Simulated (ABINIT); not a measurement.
TaN: geometry relaxation (part 1 of 2)

- system: TaN (Fm-3m, 2 atoms in the cell)
- method: Kohn-Sham DFT of a periodic cell, LDA, PseudoDojo NC SR LDA v0.4.1 standard, no spin polarisation (ABINIT 10.8.3)

The structure derives from a Materials Project entry.

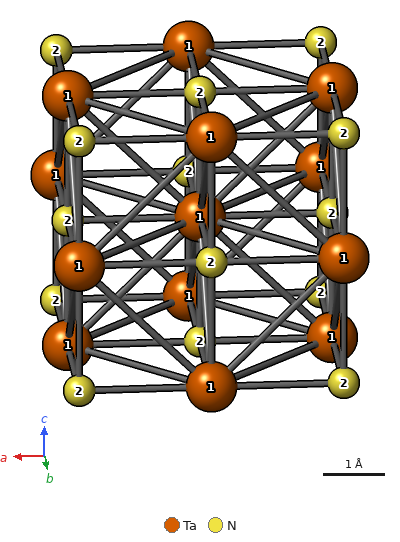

Figure 1. The starting structure (ball-and-stick view of the cell 4 times as large as that of the calculation, set on its symmetry axes, seen at an oblique angle; atoms are numbered from 1 in the order of the input). An atom can appear more than once, as a periodic image. Near neighbours in the periodic cell (some may lie outside the picture): Ta has 6 N at 2.21 Å and 12 Ta at 3.13 Å; N has 6 Ta at 2.21 Å.

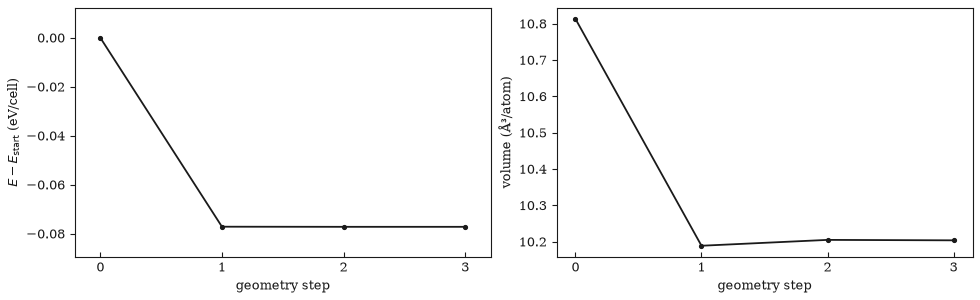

Figure 2. Progress of the relaxation, step by step (steps are counted from 0).

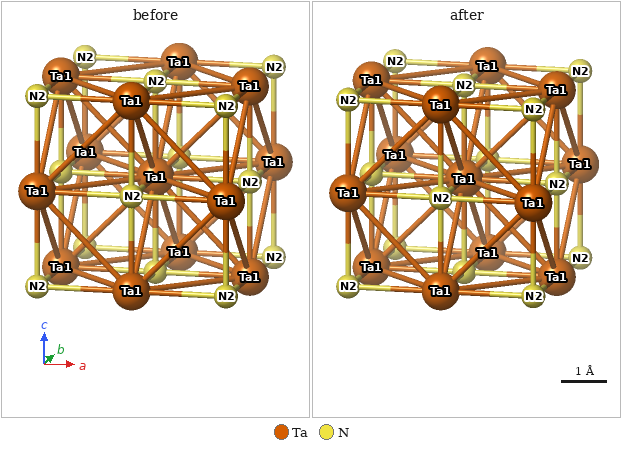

Figure 3. Before (left) and after (right) the relaxation, at one scale (ball-and-stick view of the cell 4 times as large as that of the calculation, set on its symmetry axes, seen slightly off an axis). After 3 geometry steps the energy has fallen by 77.2 meV per cell of the calculation. All forces vanish by symmetry, so only the cell relaxes. No atom moves by more than 0.005 Å relative to the cell. The drawn cell changes as follows: a = b = c 4.423 → 4.338 Å (−1.9 %); the volume changes by −5.6 %. Distances before and after: Ta1–Ta1 3.127 → 3.067 Å, Ta1–N2 2.211 → 2.169 Å. The space group stays Fm-3m (No. 225). (Atoms are counted from 1 in the order of the input.)

The input and output of the run follow.

### Input file
```
# Pseudopotentials
pp_dirpath "./"
pseudos "Ta.upf, N.upf"

# Structure
acell 3*1.0 Angstrom
rprim
     0.0000000000     2.2113230000     2.2113230000
     2.2113230000     0.0000000000     2.2113230000
     2.2113230000     2.2113230000     0.0000000000
ntypat 2
znucl 73 7
natom 2
typat 1 2
chkprim 0
chksymtnons 0
tolsym 1.0e-6
xred
            1/2            1/2            1/2
            0.0            0.0            0.0

# Plane-wave basis
ecut 1142.878222 eV
ecutsm 0.5

# k points
kptopt 1
ngkpt 8 8 8
nshiftk 1
shiftk 0.0 0.0 0.0

# Exchange and correlation
ixc 7

# Bands and occupations
nband 13
occopt 3
tsmear 0.05 eV

# SCF cycle
nstep 80
tolvrs 1.0e-12

# Output
iomode 3
prteig 0
prtebands 0
prtwf 0
prtden 0

# Relaxation
ionmov 2
optcell 2
ntime 50
tolmxf 2.0e-5
dilatmx 1.08
```

Launched with:
```bash
abinit run.abi > log 2>&1
```

### What the program printed
```
.Version 10.8.3 of ABINIT
 Symmetries : space group Fm -3 m (#225); Bravais cF (face-center cubic)
================================================================================
 Values of the parameters that define the memory need of the present run
     intxc =       0    ionmov =       2      iscf =       7    lmnmax =       8
     lnmax =       8     mgfft =      40  mpssoang =       4    mqgrid =    3001
     natom =       2  nloc_mem =       1    nspden =       1   nspinor =       1
    nsppol =       1      nsym =      48    n1xccc =    2501    ntypat =       2
    occopt =       3   xclevel =       1
       mpw =        2413          nfft =       64000          nkpt =          29
================================================================================
================================================================================

--------------------------------------------------------------------------------
------------- Echo of variables that govern the present computation ------------
--------------------------------------------------------------------------------
 -outvars: echo values of preprocessed input variables --------
            acell      1.8897261259E+00  1.8897261259E+00  1.8897261259E+00 Bohr
              amu      1.80947900E+02  1.40067400E+01
          chkprim           0
      chksymtnons           0
          dilatmx      1.08000000E+00
             ecut      4.20000000E+01 Hartree
           ecutsm      5.00000000E-01 Hartree
           ionmov           2
              ixc           7
         kptrlatt        8    0    0      0    8    0      0    0    8
          kptrlen      4.72776668E+01
            natom           2
            nband          13
            ngfft          40      40      40
             nkpt          29
            nstep          80
             nsym          48
            ntime          50
           ntypat           2
           occopt           3
          optcell           2
           prtden           0
        prtebands           0
           prteig           0
            prtwf           0
            rprim      0.0000000000E+00  2.2113230000E+00  2.2113230000E+00
                       2.2113230000E+00  0.0000000000E+00  2.2113230000E+00
                       2.2113230000E+00  2.2113230000E+00  0.0000000000E+00
          spgroup         225
           tolmxf      2.00000000E-05
           tolsym      1.00000000E-06
           tolvrs      1.00000000E-12
           tsmear      1.83746611E-03 Hartree
            typat      1  2
           xangst      2.2113230000E+00  2.2113230000E+00  2.2113230000E+00
                       0.0000000000E+00  0.0000000000E+00  0.0000000000E+00
            xcart      4.1787948459E+00  4.1787948459E+00  4.1787948459E+00
                       0.0000000000E+00  0.0000000000E+00  0.0000000000E+00
             xred      5.0000000000E-01  5.0000000000E-01  5.0000000000E-01
                       0.0000000000E+00  0.0000000000E+00  0.0000000000E+00
            znucl       73.00000    7.00000

================================================================================

 chkinp: Checking input parameters for consistency.

================================================================================
== DATASET  1 ==================================================================

--- !DatasetInfo
iteration_state: {dtset: 1, }
dimensions: {natom: 2, nkpt: 29, mband: 13, nsppol: 1, nspinor: 1, nspden: 1, mpw: 2413, }
cutoff_energies: {ecut:  42.0, pawecutdg:  -1.0, }
electrons: {nelect:   1.80000000E+01, charge:   0.00000000E+00, occopt:   3.00000000E+00, tsmear:   1.83746611E-03, }
meta: {optdriver: 0, ionmov: 2, optcell: 2, iscf: 7, paral_kgb: 0, }
...

 Exchange-correlation functional for the present dataset will be:
  LDA: Perdew-Wang 92 LSD fit to Ceperley-Alder data - ixc=7
  J.P.Perdew and Y.Wang, PRB 45, 13244 (1992)

 Real(R)+Recip(G) space primitive vectors, cartesian coordinates (Bohr,Bohr^-1):
 R(1)=  0.0000000  4.1787948  4.1787948  G(1)= -0.1196517  0.1196517  0.1196517
 R(2)=  4.1787948  0.0000000  4.1787948  G(2)=  0.1196517 -0.1196517  0.1196517
 R(3)=  4.1787948  4.1787948  0.0000000  G(3)=  0.1196517  0.1196517 -0.1196517
 Unit cell volume ucvol=  1.4594296E+02 bohr^3
 Angles (23,13,12)=  6.00000000E+01  6.00000000E+01  6.00000000E+01 degrees

 getcut: wavevector=  0.0000  0.0000  0.0000  ngfft=  40  40  40
         ecut(hartree)=     48.989   => boxcut(ratio)=   2.14823

--- Pseudopotential description ------------------------------------------------
- pspini: atom type   1  psp file is ./Ta.upf
  73.00000  13.00000  180309                  znucl, zion, pspdat
12 -1012 3 -1 1432                            pspcod,pspxc,lmax,lloc,mmax
     nproj     2     2     2     2

- pspini: atom type   2  psp file is ./N.upf
   7.00000   5.00000  180309                  znucl, zion, pspdat
12 -1012 1 -1 1058                            pspcod,pspxc,lmax,lloc,mmax
     nproj     2     2     0     0

   4.85291436E+02                                ecore*ucvol(ha*bohr**3)
--------------------------------------------------------------------------------

================================================================================

=== [ionmov= 2] Broyden-Fletcher-Goldfarb-Shanno method (forces)
================================================================================

--- Iteration: ( 1/50) Internal Cycle: (1/1)
--------------------------------------------------------------------------------

---SELF-CONSISTENT-FIELD CONVERGENCE--------------------------------------------

--- !BeginCycle
iteration_state: {dtset: 1, itime: 1, icycle: 1, }
solver: {iscf: 7, nstep: 80, nline: 4, wfoptalg: 0, }
tolerances: {tolvrs: 1.00E-12, }
...

     iter   Etot(hartree)      deltaE(h)  residm     vres2
 ETOT  1  -75.430198682830    -7.543E+01 2.640E-01 1.097E+03
 ETOT  2  -75.281847321811     1.484E-01 3.591E-01 2.239E+03
 ETOT  3  -75.606768554674    -3.249E-01 9.046E-03 1.536E+01
 ETOT  4  -75.608897196884    -2.129E-03 3.201E-03 3.247E+00
 ETOT  5  -75.609312311749    -4.151E-04 3.118E-04 1.701E-01
 ETOT  6  -75.609335050121    -2.274E-05 2.105E-04 1.098E-03
 ETOT  7  -75.609335206417    -1.563E-07 4.643E-05 1.929E-06
 ETOT  8  -75.609335207125    -7.082E-10 1.152E-04 3.163E-07
 ETOT  9  -75.609335207215    -8.968E-11 2.005E-05 1.940E-08
 ETOT 10  -75.609335207222    -6.750E-12 4.869E-05 3.889E-11
 ETOT 11  -75.609335207222    -7.958E-13 8.344E-06 4.954E-13

 At SCF step   11       vres2   =  4.95E-13 < tolvrs=  1.00E-12 =>converged.

 Cartesian components of stress tensor (hartree/bohr^3)
  sigma(1 1)=  6.54461761E-04  sigma(3 2)=  0.00000000E+00
  sigma(2 2)=  6.54461761E-04  sigma(3 1)=  0.00000000E+00
  sigma(3 3)=  6.54461761E-04  sigma(2 1)=  0.00000000E+00

--- !ResultsGS
iteration_state: {dtset: 1, itime: 1, icycle: 1, }
comment   : Summary of ground state results
lattice_vectors:
- [  0.0000000,   4.1787948,   4.1787948, ]
- [  4.1787948,   0.0000000,   4.1787948, ]
- [  4.1787948,   4.1787948,   0.0000000, ]
lattice_lengths: [   5.90971,    5.90971,    5.90971, ]
lattice_angles: [ 60.000,  60.000,  60.000, ] # degrees, (23, 13, 12)
lattice_volume:   1.4594296E+02
convergence: {deltae: -7.958E-13, res2:  4.954E-13, residm:  8.344E-06, diffor: null, }
etotal    :  -7.56093352E+01
entropy   :   0.00000000E+00
fermie    :   5.80239929E-01
cartesian_stress_tensor: # hartree/bohr^3
- [  6.54461761E-04,   0.00000000E+00,   0.00000000E+00, ]
- [  0.00000000E+00,   6.54461761E-04,   0.00000000E+00, ]
- [  0.00000000E+00,   0.00000000E+00,   6.54461761E-04, ]
pressure_GPa:  -1.9255E+01
xred      :
- [  5.0000E-01,   5.0000E-01,   5.0000E-01, Ta]
- [  0.0000E+00,   0.0000E+00,   0.0000E+00,  N]
cartesian_forces: # hartree/bohr
- [ -0.00000000E+00,  -0.00000000E+00,  -0.00000000E+00, ]
- [ -0.00000000E+00,  -0.00000000E+00,  -0.00000000E+00, ]
force_length_stats: {min:   0.00000000E+00, max:   0.00000000E+00, mean:   0.00000000E+00, }
...

 Integrated electronic density in atomic spheres:
 ------------------------------------------------
 Atom  Sphere_radius  Integrated_density
    1        2.00000          9.28478841
    2        2.00000          5.31669427

---OUTPUT-----------------------------------------------------------------------

 Cartesian coordinates (xcart) [bohr]
  4.17879484592078E+00  4.17879484592078E+00  4.17879484592078E+00
  0.00000000000000E+00  0.00000000000000E+00  0.00000000000000E+00
 Reduced coordinates (xred)
  5.00000000000000E-01  5.00000000000000E-01  5.00000000000000E-01
  0.00000000000000E+00  0.00000000000000E+00  0.00000000000000E+00
 Cartesian forces (fcart) [Ha/bohr]; max,rms= 0.00000E+00 0.00000E+00 (free atoms)
 -0.00000000000000E+00 -0.00000000000000E+00 -0.00000000000000E+00
 -0.00000000000000E+00 -0.00000000000000E+00 -0.00000000000000E+00
 Gradient of E wrt nuclear positions in reduced coordinates (gred)
  0.00000000000000E+00  0.00000000000000E+00  0.00000000000000E+00
  0.00000000000000E+00  0.00000000000000E+00  0.00000000000000E+00
 Scale of Primitive Cell (acell) [bohr]
  1.88972612590778E+00  1.88972612590778E+00  1.88972612590778E+00
 Real space primitive translations (rprimd) [bohr]
  0.00000000000000E+00  4.17879484592078E+00  4.17879484592078E+00
  4.17879484592078E+00  0.00000000000000E+00  4.17879484592078E+00
  4.17879484592078E+00  4.17879484592078E+00  0.00000000000000E+00
 Unitary Cell Volume (ucvol) [Bohr^3]=  1.45942958817797E+02
 Angles (23,13,12)= [degrees]
  6.00000000000000E+01  6.00000000000000E+01  6.00000000000000E+01
 Lengths [Bohr]
  5.90970834547595E+00  5.90970834547595E+00  5.90970834547595E+00
 Stress tensor in cartesian coordinates (strten) [Ha/bohr^3]
  6.54461760801521E-04  0.00000000000000E+00  0.00000000000000E+00
  0.00000000000000E+00  6.54461760801521E-04  0.00000000000000E+00
  0.00000000000000E+00  0.00000000000000E+00  6.54461760801518E-04
 Total energy (etotal) [Ha]= -7.56093352072224E+01

--- Iteration: ( 2/50) Internal Cycle: (1/1)
--------------------------------------------------------------------------------

---SELF-CONSISTENT-FIELD CONVERGENCE--------------------------------------------

--- !BeginCycle
iteration_state: {dtset: 1, itime: 2, icycle: 1, }
solver: {iscf: 7, nstep: 80, nline: 4, wfoptalg: 0, }
tolerances: {tolvrs: 1.00E-12, }
...

     iter   Etot(hartree)      deltaE(h)  residm     vres2
 ETOT  1  -75.606886487771    -7.561E+01 4.585E-03 6.031E+01
 ETOT  2  -75.611816738035    -4.930E-03 1.492E-04 2.047E+00
 ETOT  3  -75.611815018906     1.719E-06 1.723E-04 2.526E+00
 ETOT  4  -75.612169045020    -3.540E-04 2.290E-05 1.274E-02
 ETOT  5  -75.612170200090    -1.155E-06 9.125E-06 8.112E-05
 ETOT  6  -75.612170208973    -8.883E-09 2.371E-06 7.275E-08
 ETOT  7  -75.612170208986    -1.319E-11 3.525E-06 4.095E-10
 ETOT  8  -75.612170208985     1.435E-12 1.191E-06 1.409E-11
 ETOT  9  -75.612170208986    -1.037E-12 2.037E-06 2.076E-13

 At SCF step    9       vres2   =  2.08E-13 < tolvrs=  1.00E-12 =>converged.

 Cartesian components of stress tensor (hartree/bohr^3)
  sigma(1 1)= -1.87581115E-05  sigma(3 2)=  0.00000000E+00
  sigma(2 2)= -1.87581115E-05  sigma(3 1)=  0.00000000E+00
  sigma(3 3)= -1.87581115E-05  sigma(2 1)=  0.00000000E+00
```
